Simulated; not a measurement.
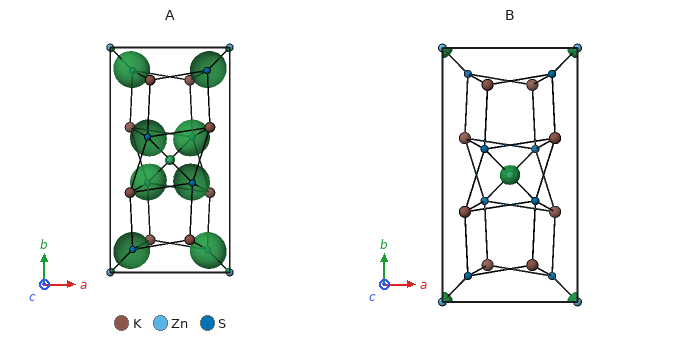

K₂ZnS₂: densities of the states in two energy windows, as isosurfaces (each at a level of its own) in the conventional cell.

Space group Ibam. The cell comes from a database of computed structures, not from a measurement.

Method: DFT PBEsol, scalar-relativistic, plane waves, PAW.

In a PAW calculation such maps are meaningful between the atoms, not at the nuclei.

### The windows, about the valence-band maximum, are −11.5 to −10.5 eV and −5.9 to −5.3 eV. Which panel shows which?

Panel A: −11.5 to −10.5 eV, a separate group of bands, mainly S 3s (80 %).
Panel B: −5.9 to −5.3 eV, a separate group of bands, mainly Zn 3d (95 %).
The characters are Löwdin shares on a minimal set of atomic orbitals.

Run times: of two timed runs behind this (inputs of 10 atoms), the shorter took 49 s of wall time and the longer 1.9 min, on 2 threads of Arm Neoverse N1. The hosts were shared with other jobs. The program was a development build.
